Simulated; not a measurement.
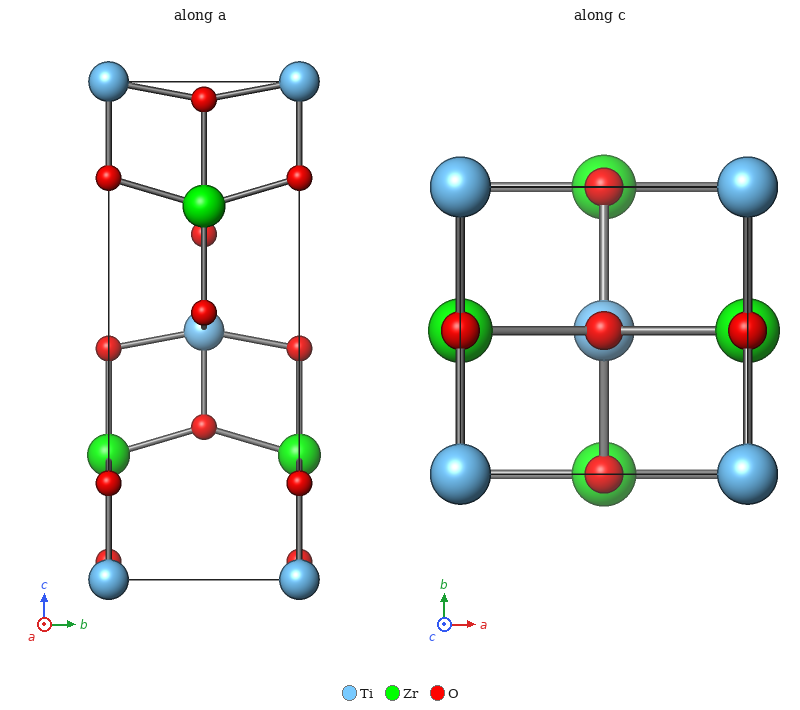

The image is a ball-and-stick drawing of a crystal, viewed along the a axis and along the c axis. The conventional unit cell is drawn as a box.

ZrTiO4, space group I-4m2 (No. 119), a = 3.90 Å, b = 3.90 Å, c = 10.17 Å, α = 90.00°, β = 90.00°, γ = 90.00°.

The calculation used DFT r2SCAN, scalar-relativistic, plane waves, PAW, with plane waves up to 500 eV, k-points about 0.29 Å⁻¹ apart, Gaussian smearing of 0.02 eV, no spin polarisation.

Question: Classify it as metallic or gapped, with the value.

Answer: A semiconductor at this level, with a gap of 2.62 eV on the k-mesh (the true edges may lie between mesh points, so the gap can be somewhat smaller).

Starting structure: a structure listed in the Materials Project, with elements exchanged, so it need not be a known form of the compound. Relaxation method: unnamed code, DFT r2SCAN, scalar-relativistic, plane waves, PAW.

Cost: the r2SCAN cell relaxation behind this (12 atoms in its input) took 2.5 min on 2 threads of Intel Xeon Platinum 8488C (Sapphire Rapids), with a peak memory of 1.1 GiB. The host was shared, and the program was a development build.
